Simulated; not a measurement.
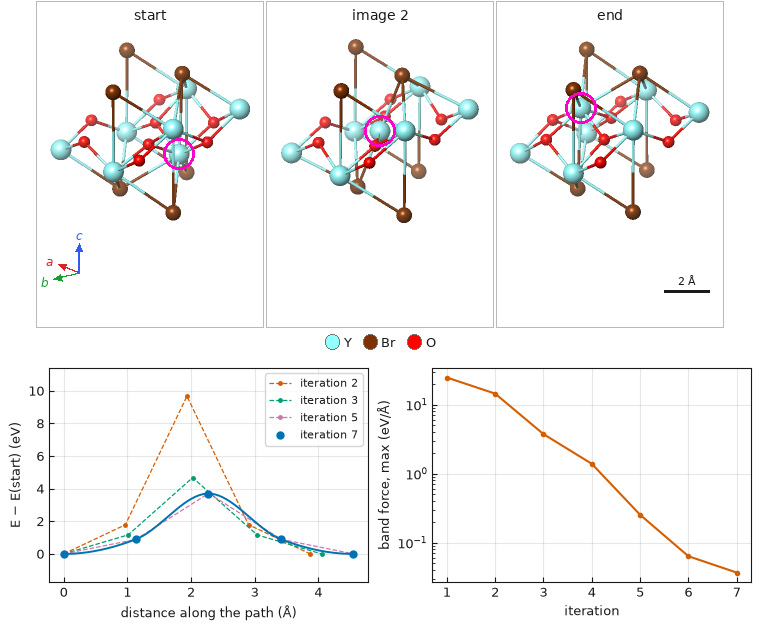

NEB run on a defect cell of composition Y$_{7}$Br$_{8}$O$_{8}$ (cell charge −3) with a Y vacancy (23 atoms in the cell). Images are numbered from 0 (start) to 4 (end). The plot follows the band through its iterations. Style: ball-and-stick. Shown: the atoms within 4.7 Å of the middle of the path, from a free direction. The moving atom is ringed, with any periodic copies. Bonds to atoms that aren't drawn are left out.

Theory: DFT PBEsol, scalar-relativistic, plane waves, PAW. Run with plane-wave cutoff 420 eV; k-point mesh 4 × 4 × 2; Gaussian smearing 0.05 eV; 3 movable images; climbing image; force threshold 0.05 eV/Å; iteration limit 60.

How did the profile develop, and is the result final?

The run is converged, with reservations. The band converged in 7 iterations. The largest component of the band force went from 25 to 0.037 eV/Å. The climbing image converged on the top of the path. Its curvatures weren't checked. The first iteration put the highest image at 22.32 eV. The two ends have the same energy, and the highest point, image 2, lies 3.70 eV above the start.

Limits of the set-up: the periodic images lie only 7.6 Å apart, so the values are limited by the cell's size; the cell is charged, on a uniform background, and energies carry no finite-size correction.

The run took 8.8 min on 4 threads of AMD EPYC 9R14 (Zen 4), with other jobs on the host, peak memory 3.9 GiB.
